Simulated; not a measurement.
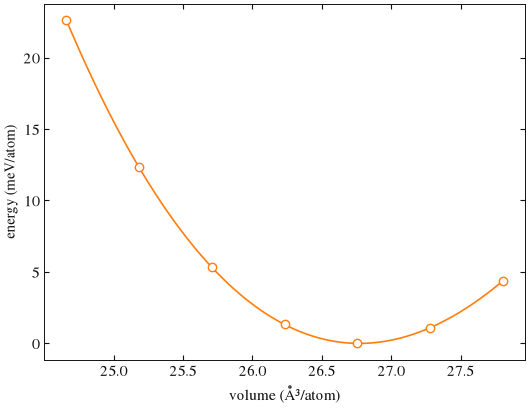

The figure shows the energy against volume for MgBr₂, space group P-3m1 (No. 164).

Cell as given: a = 3.810 Å, b = 3.810 Å, c = 6.260 Å, α = 90.00°, β = 90.00°, γ = 120.00°; 3 atoms.

Method: plane-wave DFT, no spin polarisation; energies at scaled volumes of the given cell, shape and fractions fixed, counted from the fit's minimum, third-order Birch-Murnaghan fit. Level: PBE.

```
       setting        value
        k mesh        8×8×5
   occupations  Fermi–Dirac
smearing width      0.05 eV
    potentials   built-in PAW
   wave cutoff       420 eV
density cutoff      1680 eV
```

The numbers behind the figure:

```csv
volume (Å³/atom),energy (meV/atom)
24.66,22.61
25.18,12.31
25.71,5.32
26.23,1.32
26.76,0.00
27.28,1.10
27.81,4.39
```

Limits of the calculation: the atomic fractions, and in a volume scan the shape, are frozen while scaling, which makes layered, chain and framework solids too stiff.

The PBE equation of state behind this (3 atoms in its input) took 12 s of wall time on 2 threads of Arm Neoverse V1. The host was shared, and the program was a development build.
